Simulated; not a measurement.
# A series of single points on AlNi

System: AlNi (R3m, 2 atoms in the cell).
Method: DFT PBE, scalar-relativistic, plane waves, PAW, no spin polarisation.

The 8 runs differ only in the geometry, by a shift of atoms along one path in a fixed cell. The shift s is measured from run 5: Al1 moves along the Cartesian direction (−0.58, −0.58, −0.58). The structure derives from an entry of the Crystallography Open Database.

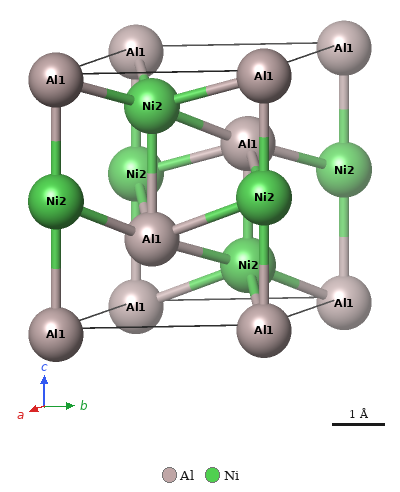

Figure 1. The structure of run 5 (ball-and-stick view of the cell 3 times as large as that of the calculation, set on its symmetry axes, seen slightly off an axis; atoms are numbered from 1 in the order of the input).

**Input of run 5**
```yaml
crystal:
  lattice:
    - [2.881, 0.0, 0.0]
    - [0.0, 2.881, 0.0]
    - [0.0, 0.0, 2.881]
  atoms:
    - { symbol: Al, position: [-0.0225449168, -0.0225449168, -0.0225449168] }
    - { symbol: Ni, position: [0.5, 0.5, 0.5] }
basis:
  ecutwfc: 420
kpoints:
  mp_grid: { grid: [16, 16, 16] }
hamiltonian:
  xc: pbe
scf:
  occupations: { method: gaussian, width: 0.15 }
output:
  forces: true
  stress: true
  eigenvalues: true
```

Command:
```bash
dft run input.yaml --threads 1 --pin off --max-ram 2560MiB --backend cpu --events-out ev --progress --plain --runs-dir out
```

Run 4 differs from it as follows:
```diff
-    - { symbol: Al, position: [-0.0225449168, -0.0225449168, -0.0225449168] }
+    - { symbol: Al, position: [-0.0150299445, -0.0150299445, -0.0150299445] }
```

**Results, with one run withheld**

```tsv
run	shift s of Al1 (Å)	free energy per atom, from the lowest run given (meV)	pressure (GPa)	force along the path (eV/Å)
1	−0.4125	146.01	8.24	2.169
2	−0.2625	32.27	3.55	0.939
3	−0.0750	0.00	2.15	−0.224
4	−0.0375	?	?	?
5	0.0000	17.02	2.89	−0.689
6	0.0750	52.36	4.41	−1.207
7	0.1125	77.68	5.47	−1.498
8	0.1500	108.70	6.75	−1.816
```

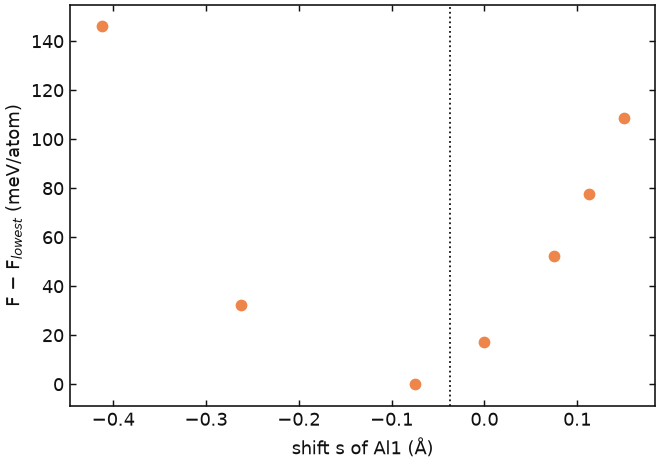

Figure 2. Free energy per atom of the runs given; the dotted line marks run 4.

What should run 4 give?

A cubic polynomial in the coordinate, fitted to the 7 runs given, misses them by at most 1.39 meV per atom. With x = s + 0.0589, it reads F = 1.0355 + 177.02 x + 1619.1 x² − 111.02 x³ (meV per atom). At run 4 it gives 5.56 meV per atom, and the run itself gives 6.33. The slope of the fit gives a force −dF/ds of −0.492 eV/Å along the path (summed over the atoms that move), and the printed forces give −0.453 eV/Å. The fit has its minimum at s = −0.1133 Å. So low a polynomial doesn't follow these energies more closely.

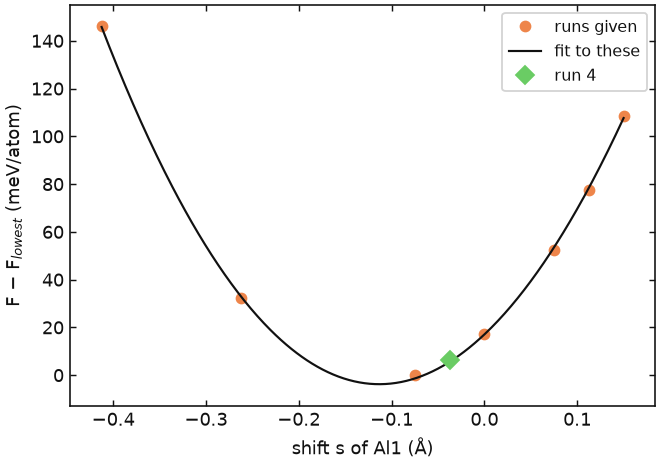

Figure 3. The fit and the withheld run.

**Output, shortened to warnings, some set-up lines, iterations and results (run 4)**
```
Basis set: ecut = 420 eV, 461 PW (Γ), exchange–correlation on 40×40×40 points (8 copies of the dense FFT grid, shifted against one another)
Symmetry: 6 space group operations
k-points: 417 of 4096 (time reversal used)
Initial density: superposition of atomic densities (neutral atoms: chi_scale 0, normalization atom), corrected by the library's trained network
[...]
SCF iter   1: F=—  HF=-6378.516712 eV  |F-HF|=—  |Δ(HF+E_count)|=         —  Δρ=1.86e-3  dr2=4.34e-4  ethr=1.77e-3  ⟨swp⟩=4.4  Hψ=28102  notcnv=0
SCF iter   2: F=—  HF=-6378.516761 eV  |F-HF|=—  |Δ(HF+E_count)|=   4.90e-5  Δρ=1.04e-3  dr2=1.65e-4  ethr=2.07e-6  ⟨swp⟩=2.1  Hψ=13470  notcnv=0
SCF iter   3: F=—  HF=-6378.516775 eV  |F-HF|=—  |Δ(HF+E_count)|=   1.39e-5  Δρ=6.24e-5  dr2=7.20e-7  ethr=7.86e-7  ⟨swp⟩=1.1  Hψ=6198  notcnv=0
SCF iter   4: F=—  HF=-6378.516755 eV  |F-HF|=—  |Δ(HF+E_count)|=   2.02e-5  Δρ=2.15e-5  dr2=4.37e-8  ethr=3.43e-9  ⟨swp⟩=2.0  Hψ=8911  notcnv=0
SCF iter   5: F=-6378.516755 eV  HF=-6378.516755 eV  |F-HF|=6.39e-9  |Δ(HF+E_count)|=   8.06e-9  Δρ=6.84e-6  dr2=5.51e-9  ethr=2.08e-10  ⟨swp⟩=2.4  Hψ=9886  notcnv=0
SCF iter   6: F=-6378.516755 eV  HF=-6378.516755 eV  |F-HF|=2.00e-10  |Δ(HF+E_count)|=  8.19e-10  Δρ=1.27e-6  dr2=1.92e-10  ethr=2.62e-11  ⟨swp⟩=2.8  Hψ=20574  notcnv=0
SCF 1 converged in 6 iterations: F = -6378.516755 eV  dr2 = 1.92e-10
SCF converged after 6 iterations
Free energy (F): -6378.516755 eV
Harris-Foulkes:  -6378.516755 eV  (|F-HF|=2.00e-10)
Internal energy: -6378.507975 eV  (E = F + TS)
E sigma→0 (E₀):  -6378.512365 eV
Entropy (-TS):   -0.008780 eV (-4.390 meV/atom)
Fermi energy:    13.985723 eV
--- Per-component energies (eV) ---
  E_band       = -336.300349
  E_kinetic    = 311.112541
  E_local      = -4447.429697  (includes V_loc(G=0)·N_el)
  E_nonlocal   = 647.719918
  E_hartree    = 1913.974975
  E_xc         = -126.307262
  E_vxc        = -140.666848  (∫ρ·V_xc dr)
  E_paw        = -2100.348162  (= ΣΔE_a)
  E_vpaw       = -534.987791  (= ΣTr[D̂ρ^β])
  E_aug_tail   = 0.000487  (compensation charges beyond the density's cutoff)
  E_ewald      = -2577.230774
  E_smearing   = -0.008780  (= −TS)
  E_closure    = -0.000000  (closes the sum)
  Σ components = -6378.516755   (vs F -6378.516755, Δ=0.00e0)
--- Forces (eV/Å), atoms counted from 1 ---
  atom   1  Al     0.26128144     0.26128144     0.26128144
  atom   2  Ni    -0.26128056    -0.26128056    -0.26128056
  max |Σ_I F_I| component: 8.80e-7 eV/Å
--- Stress (GPa, compression-positive) ---
        2.424787       0.273707       0.273707
        0.273707       2.424787       0.273707
        0.273707       0.273707       2.424787
  P = ⅓ Tr σ = 2.4248 GPa (24.248 kbar)
```

Notes: The run has no spin polarisation, so a magnetic state may lie lower.

Run times: 8 timed runs behind this (PBE single point; inputs of 2 atoms) took 18 to 27 s of wall time each (median 21 s), on one thread of Intel Xeon at 2.5 GHz (Skylake/Cascade Lake). The hosts were shared, so the times are rough. The program was a development build.
